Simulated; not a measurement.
**HfO2: 5 runs along one coordinate**

System: HfO2 (Pnma, 12 atoms in the cell).
Method: Kohn-Sham DFT of a periodic cell, PBE, built-in PAW, no spin polarisation.

The 5 runs differ only in the geometry, by an even scaling of the cell at fixed fractional positions. The structure derives from a Materials Project entry.

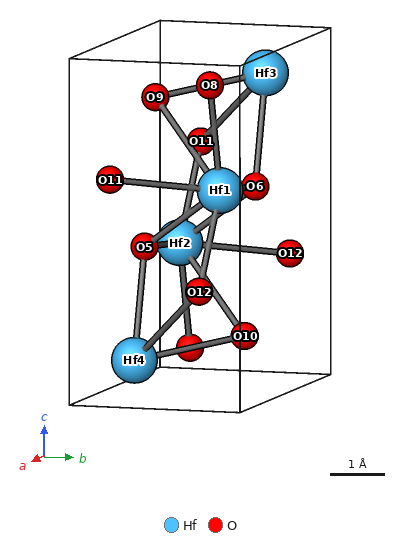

Figure 1. The structure of run 3 (ball-and-stick view of the cell of the calculation, seen slightly off an axis; atoms are numbered from 1 in the order of the input).

## Input of run 3
```yaml
crystal:
  lattice:
    - [5.5931933903, 0.0, 0.0]
    - [0.0, 3.3556744447, 0.0]
    - [0.0, 0.0, 6.5480756926]
  atoms:
    - { symbol: Hf, position: [0.748682, 0.75, 0.607871] }
    - { symbol: Hf, position: [0.251318, 0.25, 0.392129] }
    - { symbol: Hf, position: [0.248682, 0.75, 0.892129] }
    - { symbol: Hf, position: [0.751318, 0.25, 0.107871] }
    - { symbol: O, position: [0.639499, 0.25, 0.4234] }
    - { symbol: O, position: [0.360501, 0.75, 0.5766] }
    - { symbol: O, position: [0.139499, 0.25, 0.0766] }
    - { symbol: O, position: [0.860501, 0.75, 0.9234] }
    - { symbol: O, position: [0.520794, 0.25, 0.841453] }
    - { symbol: O, position: [0.479206, 0.75, 0.158547] }
    - { symbol: O, position: [0.020794, 0.25, 0.658547] }
    - { symbol: O, position: [0.979206, 0.75, 0.341453] }
hamiltonian:
  xc: pbe
  pseudopotentials: { kind: paw }
kpoints:
  mp_grid: { grid: [5, 8, 4] }
scf:
  occupations: { method: fermi_dirac, width: 0.05 }
output:
  forces: true
  stress: true
  eigenvalues: true
```

Command:
```bash
dft run input.yaml --threads 4 --pin off --max-ram 11264MiB --backend cpu --events-out ev --progress --plain --runs-dir out
```

Run 2 differs from it as follows:
```diff
-    - [5.5931933903, 0.0, 0.0]
-    - [0.0, 3.3556744447, 0.0]
-    - [0.0, 0.0, 6.5480756926]
+    - [5.556395, 0.0, 0.0]
+    - [0.0, 3.333597, 0.0]
+    - [0.0, 0.0, 6.504995]
```

## Results, with one run withheld

| run | volume per atom (Å³) | free energy per atom, from the lowest run given (meV) | pressure (GPa) | gap on the mesh (eV) |
| --- | --- | --- | --- | --- |
| 1 | 9.840 | 8.45 | 9.19 | 3.50 |
| 2 | 10.041 | ? | ? | ? |
| 3 | 10.242 | 0.00 | −2.08 | 3.41 |
| 4 | 10.443 | 5.66 | −6.90 | 3.37 |
| 5 | 10.643 | 17.06 | −11.24 | 3.33 |

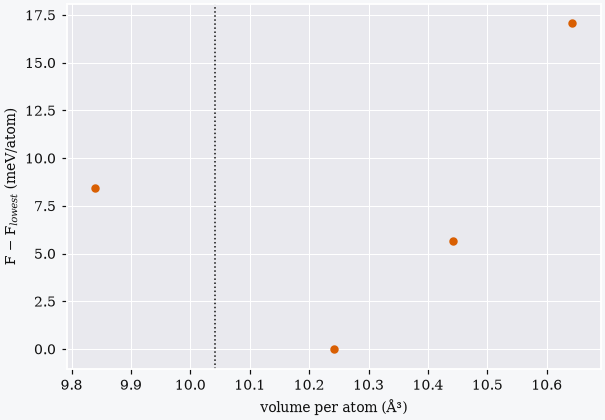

Figure 2. Free energy per atom of the runs given; the dotted line marks run 2.

Estimate the energy of run 2 from the others.

A quadratic polynomial in V^(−2/3) (the Birch–Murnaghan form), fitted to the 4 runs given, misses them by at most 0.01 meV per atom. With x = V^(−2/3) − 0.21145 Å⁻², it reads F = 0.68507 − 1425.7 x + 4.1976e+05 x² (meV per atom). At run 2 it gives 0.70 meV per atom, and the run itself gives 0.66. The slope of the fit gives a pressure −dF/dV of 3.28 GPa there, and the run prints 3.26 GPa. The fit has its minimum at 10.162 Å³ per atom, where V d²F/dV² gives 267 GPa. Cell shape and fractional positions are held, so this is the stiffness under even scaling; the relaxed bulk modulus wasn't computed. The gap on the mesh goes, without turning, from 3.50 eV in run 1 to 3.33 eV in run 5; run 2 has 3.46 eV. These are gaps of this functional on this mesh, which can miss the band edges; they aren't the measured gap.

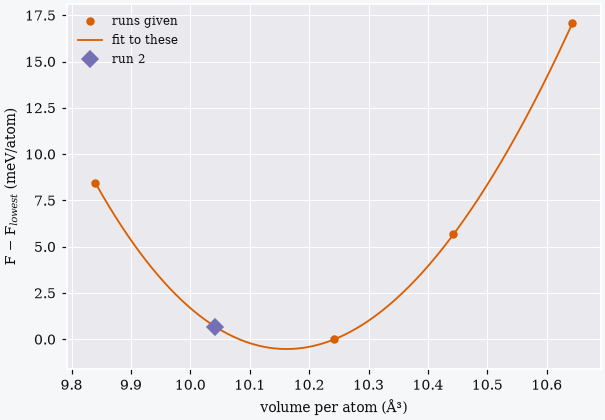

Figure 3. The fit and the withheld run.

## Output, shortened to warnings, some set-up lines, iterations and results (run 2)
```
Basis set: ecut = 420 eV, 2361 PW (Γ), exchange–correlation on 80×48×90 points (8 copies of the dense FFT grid, shifted against one another)
Symmetry: 8 space group operations
k-points: 45 of 160
Initial density: superposition of atomic densities (neutral atoms: chi_scale 0, normalization atom), corrected by the library's trained network
[...]
SCF iter   1: F=—  HF=-67445.067251 eV  |F-HF|=—  |Δ(HF+E_count)|=         —  Δρ=3.92e-3  dr2=1.85e-2  ethr=1.77e-3  ⟨swp⟩=5.1  Hψ=12758  notcnv=0  defer=124
SCF iter   2: F=—  HF=-67445.065571 eV  |F-HF|=—  |Δ(HF+E_count)|=   1.68e-3  Δρ=2.02e-3  dr2=3.37e-3  ethr=1.22e-5  ⟨swp⟩=2.0  Hψ=7374  notcnv=0  defer=171
SCF iter   3: F=—  HF=-67445.065947 eV  |F-HF|=—  |Δ(HF+E_count)|=   3.75e-4  Δρ=8.55e-4  dr2=1.02e-3  ethr=2.22e-6  ⟨swp⟩=2.0  Hψ=4932  notcnv=0  defer=15
SCF iter   4: F=—  HF=-67445.065976 eV  |F-HF|=—  |Δ(HF+E_count)|=   2.99e-5  Δρ=2.01e-4  dr2=3.55e-5  ethr=6.70e-7  ⟨swp⟩=2.1  Hψ=6358  notcnv=0  defer=15
SCF iter   5: F=—  HF=-67445.065821 eV  |F-HF|=—  |Δ(HF+E_count)|=   1.56e-4  Δρ=6.73e-5  dr2=4.29e-6  ethr=2.34e-8  ⟨swp⟩=2.0  Hψ=7141  notcnv=0  defer=15
SCF iter   6: F=—  HF=-67445.065821 eV  |F-HF|=—  |Δ(HF+E_count)|=   3.90e-8  Δρ=3.92e-5  dr2=1.47e-6  ethr=2.82e-9  ⟨swp⟩=2.0  Hψ=6525  notcnv=0  defer=15
SCF iter   7: F=-67445.065821 eV  HF=-67445.065821 eV  |F-HF|=1.24e-8  |Δ(HF+E_count)|=   2.35e-7  Δρ=7.75e-6  dr2=5.47e-8  ethr=6.58e-11  ⟨swp⟩=8.3  Hψ=19758  notcnv=0
SCF 1 converged in 7 iterations: F = -67445.065821 eV  dr2 = 5.47e-8
SCF converged after 7 iterations
Free energy (F): -67445.065821 eV
Harris-Foulkes:  -67445.065821 eV  (|F-HF|=1.24e-8)
Internal energy: -67445.065821 eV  (E = F + TS)
E sigma→0 (E₀):  -67445.065821 eV
Fermi energy:    19.187610 eV
--- Per-component energies (eV) ---
  E_band       = 463.906253
  E_kinetic    = 3091.213866
  E_local      = -21253.119887  (includes V_loc(G=0)·N_el)
  E_nonlocal   = -4589.026564
  E_hartree    = 9808.992108
  E_xc         = -1792.907197
  E_vxc        = -1822.089198  (∫ρ·V_xc dr)
  E_paw        = -28971.445615  (= ΣΔE_a)
  E_vpaw       = 5418.934224  (= ΣTr[D̂ρ^β])
  E_aug_tail   = 0.019887  (compensation charges beyond the density's cutoff)
  E_ewald      = -23738.792418
  E_smearing   = -0.000000  (= −TS)
  E_closure    = -0.000000  (closes the sum)
  Σ components = -67445.065821   (vs F -67445.065821, Δ=0.00e0)
--- Forces (eV/Å), atoms counted from 1 ---
  atom   1  Hf     0.00489955     0.00000000     0.05951630
  atom   2  Hf    -0.00489955     0.00000000    -0.05951630
  atom   3  Hf     0.00489955     0.00000000    -0.05951630
  atom   4  Hf    -0.00489955     0.00000000     0.05951630
  atom   5  O      0.00588266     0.00000000    -0.01179912
  atom   6  O     -0.00588266     0.00000000     0.01179912
  atom   7  O      0.00588266     0.00000000     0.01179912
  atom   8  O     -0.00588266     0.00000000    -0.01179912
  atom   9  O      0.01410088    -0.00000000    -0.05902386
  atom  10  O     -0.01410088     0.00000000     0.05902386
  atom  11  O      0.01410088     0.00000000     0.05902386
  atom  12  O     -0.01410088    -0.00000000    -0.05902386
  max |Σ_I F_I| component: 1.73e-18 eV/Å
--- Stress (GPa, compression-positive) ---
        3.224547       0.000000       0.000000
        0.000000       3.223824       0.000000
        0.000000       0.000000       3.343197
  P = ⅓ Tr σ = 3.2639 GPa (32.639 kbar)
```

Notes: Spin–orbit coupling is left out, which matters for Hf.

Cost: 5 timed runs behind this (PBE single point; inputs of 12 atoms) took 9.3 to 11 s of wall time each (median 10 s), on 4 threads of Arm Neoverse V1. The hosts were shared with other jobs. The program was a development build.
